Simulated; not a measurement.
CuSb$_{6}$Te$_{8}$: geometry relaxation (part 1 of 5)

- system: CuSb$_{6}$Te$_{8}$ (slab, 15 atoms in the cell)
- method: DFT PBE, scalar-relativistic, plane waves, PAW

The structure derives from an entry of the Crystallography Open Database. The run did not end well. The input holds or restrains some coordinates. Forces given for the steps count only the free coordinates. It belongs to a series of runs on one base structure; here: Cu put at a top Te site.

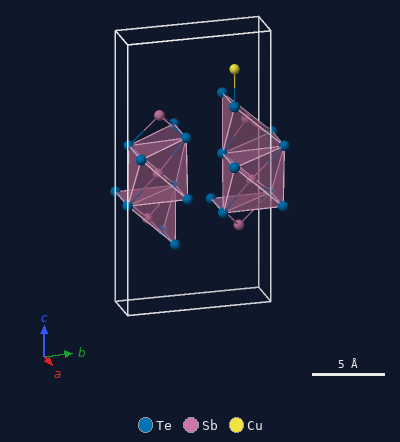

**Figure 1.** The starting structure (polyhedral view of the cell of the calculation, with the vacuum cut short, seen slightly off an axis; polyhedra are completed across the faces of the cell). An atom can appear more than once, as a periodic image.

Input file:
```yaml
crystal:
  lattice:
    - [4.336261751, 0.0, 0.0]
    - [-2.1681308755, 10.5852839714, 0.0]
    - [0.0, 0.0, 28.5743630991]
  atoms:
    - { symbol: Te, position: [0.6802111839, 0.3604223678, 0.2974694473] }
    - { symbol: Sb, position: [0.4135978452, 0.8271956903, 0.320993833] }
    - { symbol: Sb, position: [0.1073787968, 0.2147575936, 0.3480127924] }
    - { symbol: Te, position: [0.8407654581, 0.6815309162, 0.3715371781] }
    - { symbol: Te, position: [0.520976642, 0.041953284, 0.3997534535] }
    - { symbol: Te, position: [0.2011878259, 0.4023756518, 0.4279697291] }
    - { symbol: Sb, position: [0.9345744872, 0.8691489743, 0.4514941147] }
    - { symbol: Sb, position: [0.6218377345, 0.2437209165, 0.47682397] }
    - { symbol: Te, position: [0.3584248533, 0.7168147106, 0.5018720502] }
    - { symbol: Te, position: [0.0451671852, 0.090371762, 0.5320598623] }
    - { symbol: Te, position: [0.7161783715, 0.4327270012, 0.5632914461] }
    - { symbol: Sb, position: [0.4385390793, 0.8773823134, 0.5856282185] }
    - { symbol: Sb, position: [0.147369538, 0.2950088501, 0.6042633561] }
    - { symbol: Te, position: [0.8783387987, 0.7569652782, 0.6353442136] }
    - { symbol: Cu, position: [0.8783387987, 0.7569652782, 0.7298345086], spin: 1.0 }
basis:
  ecutwfc: 420
kpoints:
  mp_grid: { grid: [7, 3, 1] }
hamiltonian:
  xc: pbe
scf:
  occupations: { method: gaussian, width: 0.05 }
output:
  forces: true
  eigenvalues: true
  populations: true
  write_density: true
  write_potential: true
  elf: true
  volumetric_format: npy
magnetization:
  spin_polarized: true
relax:
  adjacent_minimum: "off"
  f_tol: 0.03
  max_steps: 70
  constraints: [{ sites: [0, 1, 2, 3, 4, 5, 6] }]
efield:
  axis: 3
  dipole_correction: true
  ramp_width: 0.04
```

Machine: 4 threads of Arm Neoverse V2, 24 GiB of memory available, shared host.

Launch command:
```bash
dft run input.yaml --threads 4 --pin off --max-ram 10240MiB --backend cpu --events-out ev --progress --plain --runs-dir out
```

The program's output:
```
Engine: dft, aarch64-unknown-linux-gnu
Pseudopotentials: kind: paw
Pseudopotential: Te, paw, valence charge 16, recommended cutoff 420 eV (normal), Te.paw
Pseudopotential: Sb, paw, valence charge 15, recommended cutoff 420 eV (normal), Sb.paw
Pseudopotential: Cu, paw, valence charge 19, recommended cutoff 420 eV (normal), Cu.paw
Functional definition: PBE
  parameter kappa = 0.804
  parameter beta = 0.06672455060314922
  exchange = pbe_x(kappa = kappa, mu = beta*pi^2/3)
  correlation = pbe_c(beta = beta)
Crystal: 15 atoms, lattice volume = 1311.579 Å³
Basis set: ecut = 420 eV, 25591 PW (Γ), exchange–correlation on 60×150×384 points (8 copies of the dense FFT grid, shifted against one another)
Bands: 143, of which v1, the nominal top of the filled ones, is band 119 counted from 1 (118 counted from 0)
Symmetry: 1 space group operations
k-points: 11 of 21 (time reversal used)
Non-local potential: Te, projectors of the file, l = 0: 2, l = 1: 2, l = 2: 2, l = 3: 2
Non-local potential: Sb, projectors of the file, l = 0: 2, l = 1: 2, l = 2: 2, l = 3: 2
Non-local potential: Cu, projectors of the file, l = 0: 3, l = 1: 2, l = 2: 3, l = 3: 1
PAW form: soft (Blöchl's): semilocal exchange-correlation on the pseudo side does not see the compensation charge
PAW one-centre angular grid: Te, 590 points (default); XC on 64 Gauss nodes
PAW one-centre angular grid: Sb, 590 points (default); XC on 64 Gauss nodes
PAW one-centre angular grid: Cu, 590 points (default); XC on 64 Gauss nodes
Initial density: superposition of atomic densities (neutral atoms: chi_scale 0, normalization atom)
Starting moments: Σ|m| = 1 μB on 1 of 15 sites
Initial wavefunctions: pseudopotential atomic-orbital guess
Functional: x = pbe(κ = 0.804, μ = 0.2195149727645171), c = pbe(β = 0.06672455060314922)
iter 1 solved again at ethr=2.73e-3 eV; its pass at ethr=3.10e-3 eV (dr2=6.47e0 eV) is discarded
SCF iter   1: F=—  HF=-101369.219977 eV  |F-HF|=—  |Δ(HF+E_count)|=         —  Δρ=1.63e-2 (↑1.63e-2 ↓7.78e-3)  dr2=6.60e0  dr2_m=1.30e0  M=0.279 μB ∫|m|=0.388 μB  β_m=0.30  ethr=2.73e-3  p=-0.000 e·Å  D=-1.31e-6 V/Å  ΔV_dip=0.00 eV  dr2_dipole=1.91e0  V_vac-E_F(+/−)=4.34/4.34 eV  ⟨swp⟩=1.9  Hψ=18004  notcnv=0
efield: sawtooth ramp at fractional position 0.9937 (placed from the atoms, in the widest stretch of the axis that holds none; the zero of the levels goes with the place), width 0.0400; the density the first Hamiltonian is built on has a dipole p = -0.000 e·Å; the dipole correction subtracts the counter field D = -1.31e-6 V/Å, which shifts the + side's vacuum level by +0.00 eV against the − side's; the planar-averaged density in the ramp window peaks in size at 2.5e-6 e/Å³
preconditioner: auto → LDOS  [metal: Δε(μ)=0.029 eV  Ē_g=7.335 eV  σ=0.050 eV  W_gap=0.32  n_scr=196 (ndim 8)  ℏωp=9.7 eV  f_vac=0.563  D(μ)=5.61/eV (n_scr^D=18)]
spin=Collinear: LDOS preconditioning applied to the charge; magnetization (m = ρ↑ − ρ↓) channel mixes plain (no charge-response kernel on spin).
SCF iter   2: F=—  HF=-101368.680605 eV  |F-HF|=—  |Δ(HF+E_count)|=   5.39e-1  Δρ=1.01e-2 (↑1.01e-2 ↓9.18e-3)  dr2=2.17e0  dr2_m=9.58e-1  M=0.208 μB ∫|m|=0.249 μB  β_m=0.30  ethr=2.73e-3  p=0.064 e·Å  D=8.81e-3 V/Å  ΔV_dip=-0.25 eV  dr2_dipole=7.13e-1  V_vac-E_F(+/−)=4.27/4.52 eV  ⟨swp⟩=2.9  Hψ=4479  notcnv=0  defer=4  κ⁻¹=1.0e0(r=1)
SCF iter   3: F=—  HF=-101368.578807 eV  |F-HF|=—  |Δ(HF+E_count)|=   1.02e-1  Δρ=9.55e-3 (↑9.55e-3 ↓3.45e-3)  dr2=1.37e0  dr2_m=4.53e-1  M=0.242 μB ∫|m|=0.289 μB  β_m=0.30  ethr=9.14e-4  p=0.128 e·Å  D=1.77e-2 V/Å  ΔV_dip=-0.51 eV  dr2_dipole=2.97e-1  V_vac-E_F(+/−)=4.09/4.60 eV  ⟨swp⟩=2.1  Hψ=3872  notcnv=0  defer=353  κ⁻¹=3.6e-1(r=2)
SCF iter   4: F=—  HF=-101368.537635 eV  |F-HF|=—  |Δ(HF+E_count)|=   4.12e-2  Δρ=6.28e-3 (↑6.28e-3 ↓3.98e-3)  dr2=4.79e-1  dr2_m=2.99e-1  M=0.185 μB ∫|m|=0.215 μB  β_m=0.30  ethr=5.78e-4  p=0.150 e·Å  D=2.06e-2 V/Å  ΔV_dip=-0.59 eV  dr2_dipole=6.60e-2  V_vac-E_F(+/−)=4.06/4.65 eV  ⟨swp⟩=2.0  Hψ=3168  notcnv=0  defer=387  κ⁻¹=2.6e-2(r=3)
SCF iter   5: F=—  HF=-101368.537739 eV  |F-HF|=—  |Δ(HF+E_count)|=   1.04e-4  Δρ=4.30e-3 (↑4.30e-3 ↓3.49e-3)  dr2=5.96e-2  dr2_m=1.79e-1  M=0.133 μB ∫|m|=0.155 μB  β_m=0.30  ethr=2.02e-4  p=0.149 e·Å  D=2.06e-2 V/Å  ΔV_dip=-0.59 eV  dr2_dipole=1.62e-2  V_vac-E_F(+/−)=4.03/4.62 eV  ⟨swp⟩=2.1  Hψ=3774  notcnv=0  defer=393  κ⁻¹=2.7e-3(r=4)
SCF iter   6: F=—  HF=-101368.550402 eV  |F-HF|=—  |Δ(HF+E_count)|=   1.27e-2  Δρ=3.12e-3 (↑3.12e-3 ↓2.73e-3)  dr2=2.30e-2  dr2_m=1.01e-1  M=0.116 μB ∫|m|=0.133 μB  β_m=0.30  ethr=2.51e-5  p=0.163 e·Å  D=2.25e-2 V/Å  ΔV_dip=-0.64 eV  dr2_dipole=1.83e-3  V_vac-E_F(+/−)=4.00/4.64 eV  ⟨swp⟩=2.0  Hψ=3461  notcnv=0  defer=390  κ⁻¹=2.4e-3(r=5)
SCF iter   7: F=—  HF=-101368.556990 eV  |F-HF|=—  |Δ(HF+E_count)|=   6.59e-3  Δρ=2.25e-3 (↑2.25e-3 ↓2.10e-3)  dr2=8.36e-3  dr2_m=5.64e-2  M=0.099 μB ∫|m|=0.114 μB  β_m=0.30  ethr=9.70e-6  p=0.158 e·Å  D=2.18e-2 V/Å  ΔV_dip=-0.62 eV  dr2_dipole=3.01e-6  V_vac-E_F(+/−)=4.02/4.64 eV  ⟨swp⟩=2.0  Hψ=2945  notcnv=0  defer=390  κ⁻¹=2.9e-4(r=6)
SCF iter   8: F=—  HF=-101368.561767 eV  |F-HF|=—  |Δ(HF+E_count)|=   4.78e-3  Δρ=1.63e-3 (↑1.62e-3 ↓1.63e-3)  dr2=1.73e-3  dr2_m=3.15e-2  M=0.087 μB ∫|m|=0.100 μB  β_m=0.51  ethr=3.53e-6  p=0.156 e·Å  D=2.15e-2 V/Å  ΔV_dip=-0.61 eV  dr2_dipole=2.42e-4  V_vac-E_F(+/−)=4.03/4.64 eV  ⟨swp⟩=2.0  Hψ=3613  notcnv=0  defer=390
Mixer restart at iter 8: flushing history
spin-set hold released at iteration 8 (site moments contracting): the magnetisation degrees of freedom join the quasi-Newton model from the next iteration; the mixer history was flushed
SCF iter   9: F=—  HF=-101368.563578 eV  |F-HF|=—  |Δ(HF+E_count)|=   1.81e-3  Δρ=8.93e-4 (↑8.64e-4 ↓8.93e-4)  dr2=1.04e-3  dr2_m=9.19e-3  M=0.073 μB ∫|m|=0.083 μB  β_m=0.53  ethr=7.30e-7  p=0.155 e·Å  D=2.14e-2 V/Å  ΔV_dip=-0.61 eV  dr2_dipole=1.75e-4  V_vac-E_F(+/−)=4.03/4.64 eV  ⟨swp⟩=2.0  Hψ=5705  notcnv=0  defer=390
density mixer auto → msr1: a metal under ldos (density of states about μ 0.60 of a free-electron gas's, 196 screened modes)
SCF iter  10: F=—  HF=-101368.565389 eV  |F-HF|=—  |Δ(HF+E_count)|=   1.81e-3  Δρ=1.33e-4 (↑7.19e-5 ↓1.33e-4)  dr2=2.47e-4  dr2_m=1.13e-4  M=0.044 μB ∫|m|=0.050 μB  β_m=0.77  ethr=4.41e-7  p=0.153 e·Å  D=2.11e-2 V/Å  ΔV_dip=-0.60 eV  dr2_dipole=9.91e-6  V_vac-E_F(+/−)=4.04/4.64 eV  ⟨swp⟩=2.0  Hψ=5382  notcnv=0  defer=390
SCF iter  11: F=—  HF=-101368.566581 eV  |F-HF|=—  |Δ(HF+E_count)|=   1.19e-3  Δρ=2.38e-4 (↑2.29e-4 ↓2.38e-4)  dr2=1.86e-3  dr2_m=6.08e-6  M=0.029 μB ∫|m|=0.033 μB  β_m=0.51  ethr=1.04e-7  p=0.152 e·Å  D=2.10e-2 V/Å  ΔV_dip=-0.60 eV  dr2_dipole=9.31e-5  V_vac-E_F(+/−)=4.05/4.65 eV  ⟨swp⟩=3.0  Hψ=5584  notcnv=0  defer=390
SCF iter  12: F=—  HF=-101368.566208 eV  |F-HF|=—  |Δ(HF+E_count)|=   3.73e-4  Δρ=2.97e-5 (↑2.97e-5 ↓2.12e-5)  dr2=4.29e-5  dr2_m=5.35e-6  M=0.029 μB ∫|m|=0.032 μB  β_m=0.64  ethr=1.04e-7  p=0.152 e·Å  D=2.10e-2 V/Å  ΔV_dip=-0.60 eV  dr2_dipole=1.31e-9  V_vac-E_F(+/−)=4.05/4.65 eV  ⟨swp⟩=3.0  Hψ=5716  notcnv=0  defer=390
SCF iter  13: F=—  HF=-101368.566229 eV  |F-HF|=—  |Δ(HF+E_count)|=   2.09e-5  Δρ=2.08e-5 (↑2.08e-5 ↓1.55e-5)  dr2=1.82e-5  dr2_m=3.09e-6  M=0.024 μB ∫|m|=0.027 μB  β_m=0.82  ethr=9.49e-9  p=0.152 e·Å  D=2.10e-2 V/Å  ΔV_dip=-0.60 eV  dr2_dipole=7.44e-8  V_vac-E_F(+/−)=4.05/4.65 eV  ⟨swp⟩=21.4  Hψ=29698  notcnv=0
SCF iter  14: F=—  HF=-101368.566256 eV  |F-HF|=—  |Δ(HF+E_count)|=   2.67e-5  Δρ=1.42e-5 (↑1.40e-5 ↓1.42e-5)  dr2=1.88e-5  dr2_m=9.31e-7  M=0.016 μB ∫|m|=0.018 μB  β_m=0.66  ethr=7.68e-9  p=0.152 e·Å  D=2.10e-2 V/Å  ΔV_dip=-0.60 eV  dr2_dipole=1.26e-7  V_vac-E_F(+/−)=4.05/4.65 eV  ⟨swp⟩=15.0  Hψ=28001  notcnv=0
SCF iter  15: F=—  HF=-101368.566261 eV  |F-HF|=—  |Δ(HF+E_count)|=   4.81e-6  Δρ=5.92e-6 (↑5.77e-6 ↓5.92e-6)  dr2=3.76e-7  dr2_m=3.91e-7  M=0.011 μB ∫|m|=0.013 μB  β_m=0.83  ethr=7.68e-9  p=0.152 e·Å  D=2.10e-2 V/Å  ΔV_dip=-0.60 eV  dr2_dipole=1.91e-8  V_vac-E_F(+/−)=4.05/4.65 eV  ⟨swp⟩=14.0  Hψ=24908  notcnv=0
SCF iter  16: F=—  HF=-101368.566264 eV  |F-HF|=—  |Δ(HF+E_count)|=   3.16e-6  Δρ=4.32e-6 (↑4.32e-6 ↓3.49e-6)  dr2=6.56e-7  dr2_m=8.79e-8  M=0.007 μB ∫|m|=0.008 μB  β_m=0.83  ethr=1.59e-10  p=0.152 e·Å  D=2.10e-2 V/Å  ΔV_dip=-0.60 eV  dr2_dipole=1.72e-8  V_vac-E_F(+/−)=4.05/4.65 eV  ⟨swp⟩=13.0  Hψ=23410  notcnv=0
SCF iter  17: F=-101368.566264 eV  HF=-101368.566265 eV  |F-HF|=1.63e-7  |Δ(HF+E_count)|=   5.32e-7  Δρ=2.45e-6 (↑2.45e-6 ↓2.29e-6)  dr2=2.39e-7  dr2_m=3.55e-8  M=0.005 μB ∫|m|=0.006 μB  ethr=1.59e-10  p=0.152 e·Å  D=2.10e-2 V/Å  ΔV_dip=-0.60 eV  dr2_dipole=3.48e-8  V_vac-E_F(+/−)=4.05/4.65 eV  ⟨swp⟩=11.4  Hψ=21600  notcnv=0
WARN: the starting moments were not kept: the SCF closed with an absolute magnetisation of 6.0e-3 μB, where they sum to 1 μB in size (1 site). That is at most 0.1 of that sum. Measured as dr2_m measures the in/out step, that magnetisation stands 9.5e-7 eV from none, at or under the dr2_threshold of 2.3e-5 eV: it is no larger than a step whose dr2_m would equal this threshold. The system may hold no moment; this SCF shows only that its start led to no more than that. To try another start: raise the starting moments (crystal.atoms[].spin, magnetization.per_species, magnetization.initial_magnetization, or on a non-collinear deck that types none of these the spinor_matrix: blocks that start its atoms; where the total moment is fixed, keep their sum and leave initial_magnetization as it is; typed ones take the place of any that the run laid by itself, positive ones on a crystal's lanthanoids without a Hubbard term where scf.initial_density.shell_occupations: [] is typed) or, if the notice of its spin-set hold's release reads "site moments contracting" or "site moments show no strong build", lengthen the hold (scf.mixing.spin_hold: { on: { confirm: 4 } }). Each may lead to a state that holds a moment. A second SCF, from the converged charge density, with the starting moments and any scf.initial_density.shell_occupations laid on it anew, would have followed, and was not run: the deck does not ask for one (magnetization.retry_lost_moments is false, the default). To let it run, set magnetization.retry_lost_moments: true and run the deck again, where that key's refused combinations let it; where memory then withholds it, that run's warning says so.
SCF 1 converged in 17 iterations: F = -101368.566264 eV  dr2 = 2.39e-7
  greatest PAW one-centre occupation: 1.000 electrons in one spin orbital (limit 2), on the Cu atom at site 14 (counted from 0), in its partial waves of l = 0
relax step   1: F+E_penalty+E_count = -101368.56626434 eV  Δ(F+E_penalty+E_count) = +0.000e0 eV  max|allowed force component| = 1.108e0 eV/Å  Δτ_max = 0.0000 Å  (17 SCF iters, dr2 threshold 2.25e-5 eV, accepted)
Initial density: handed on by an earlier stage of this run
Starting moments: Σ|m| = 1 μB on 1 of 15 sites; this step starts from the density that it was given
Initial wavefunctions: those handed on with the density
iter 1 solved again at ethr=1.35e-4 eV; its pass at ethr=3.10e-3 eV (dr2=3.20e-1 eV) is discarded
```

Run time: the PBE relaxation behind this (15 atoms in its input) was stopped at its time limit after 98 min of wall time on 4 threads of Arm Neoverse V2. The machine was shared with other jobs. The program was a development build.
